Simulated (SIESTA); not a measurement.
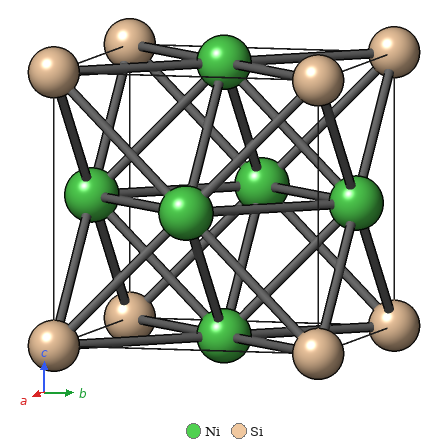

System: SiNi₃, space group Pm-3m (No. 221). The picture shows the conventional cell.

Starting cell:
```yaml
crystal:
  lattice:
    - [3.54200, 0.00000, 0.00000]
    - [0.00000, 3.54200, 0.00000]
    - [0.00000, 0.00000, 3.54200]
  atoms:
    - { symbol: Ni, position: [0.50000, 0.50000, 0.00000] }
    - { symbol: Ni, position: [0.50000, 0.00000, 0.50000] }
    - { symbol: Ni, position: [0.00000, 0.50000, 0.50000] }
    - { symbol: Si, position: [0.00000, 0.00000, 0.00000] }
```

Method: DFT in numerical atomic orbitals with pseudopotentials, collinear spins; energies at scaled volumes of the given cell, shape and fractions fixed, counted from the fit's minimum, third-order Birch-Murnaghan fit (SIESTA 5.4.2). Level: PBE, collinear spin.

```
         setting                                                                     value
          k mesh                                                                     8×8×8
     occupations                                                               Fermi–Dirac
  smearing width                                                                   0.05 eV
      potentials  PseudoDojo 0.4 standard, converted to PSML, two zetas on semicore shells
program settings                                             basis DZP, mesh cutoff 800 Ry
```

Describe the result: the energy and pressure against volume. The volume takes the values 10.44, 10.66, 10.89, 11.11, 11.33, 11.55, 11.78 Å³/atom.

A third-order Birch–Murnaghan fit gives V0 = 10.80 Å³/atom, B0 = 215 GPa and B′ = 5.2. The energy is 8.74 meV/atom at volume 10.44 Å³/atom and 49.40 meV/atom at 11.78 Å³/atom; the lowest computed point is at volume 10.89 Å³/atom (0.41 meV/atom). The pressure falls from 8.10 GPa at volume 10.44 Å³/atom to −15.49 GPa at 11.78 Å³/atom, and changes sign near 10.80 Å³/atom.

```json
{"volume (Å³/atom)": "10.44", "energy (meV/atom)": "8.74", "pressure (GPa)": "8.10"}
{"volume (Å³/atom)": "10.66", "energy (meV/atom)": "1.06", "pressure (GPa)": "3.00"}
{"volume (Å³/atom)": "10.89", "energy (meV/atom)": "0.41", "pressure (GPa)": "-1.97"}
{"volume (Å³/atom)": "11.11", "energy (meV/atom)": "5.71", "pressure (GPa)": "-5.60"}
{"volume (Å³/atom)": "11.33", "energy (meV/atom)": "15.79", "pressure (GPa)": "-8.91"}
{"volume (Å³/atom)": "11.55", "energy (meV/atom)": "30.25", "pressure (GPa)": "-12.09"}
{"volume (Å³/atom)": "11.78", "energy (meV/atom)": "49.40", "pressure (GPa)": "-15.49"}
```

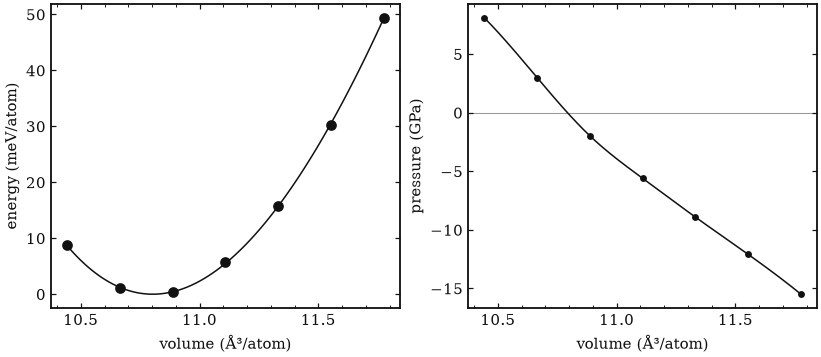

Keep in mind: mulliken charges mean little with such far-reaching orbitals; short basis over semicore shells.

Run time: the PBE equation of state behind this (4 atoms in its input) took 39 min of wall time on one thread of Arm Neoverse V1. The host was shared with other jobs.
